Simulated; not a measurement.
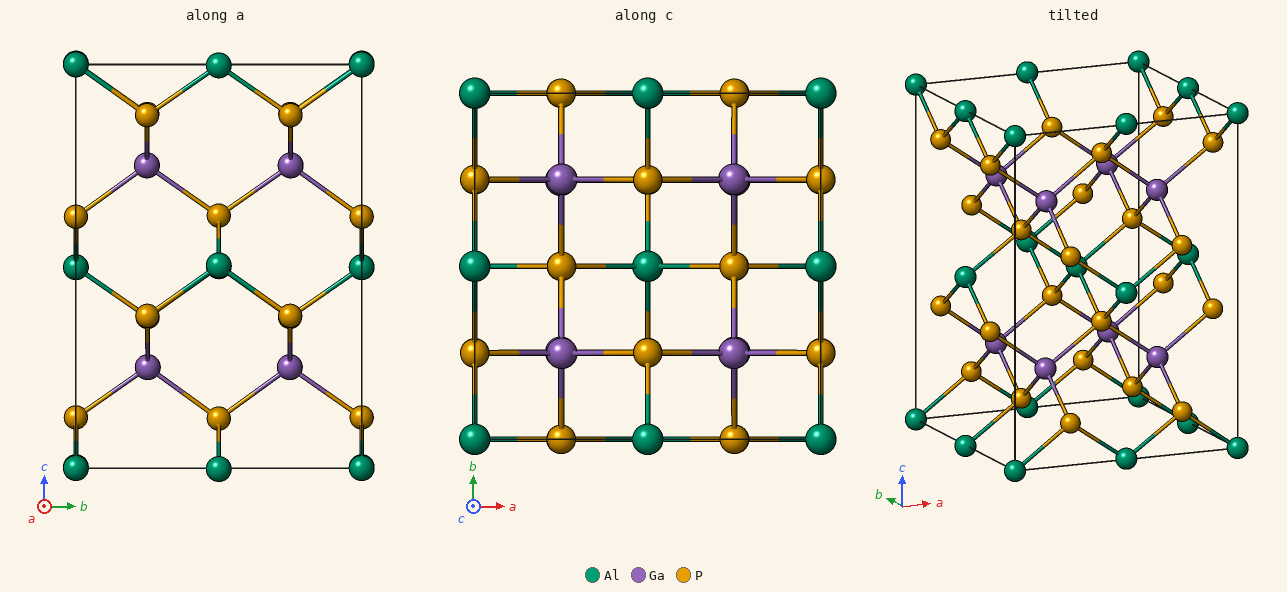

Structure drawing (ball-and-stick), viewed along the a axis, along the c axis and slightly off an axis. Thin lines show the conventional unit cell, with boundary atoms drawn in all their periodic places.

The composition is Al3Ga4P8.

Q: Describe the coordination of Al.

A: Four P in a tetrahedral arrangement.

Q: To which atoms is each Ga bonded?

A: Each Ga has four P in a tetrahedral arrangement.

Q: Is the bonded network molecular, chain-like, layered or three-dimensional?

A: The bonds build a three-dimensional framework.

Its origin is a structure listed in the Materials Project, repeated into a supercell with a point defect put in. The atoms were relaxed in a fixed cell with the program, DFT PBE, scalar-relativistic, plane waves, PAW.

The PBE relaxation behind this (15 atoms in its input) took 64 s of wall time on 4 threads of Intel Xeon at 2.5 GHz (Skylake/Cascade Lake), with a peak memory of 0.96 GiB. The host was shared with other jobs. The program was a development build.
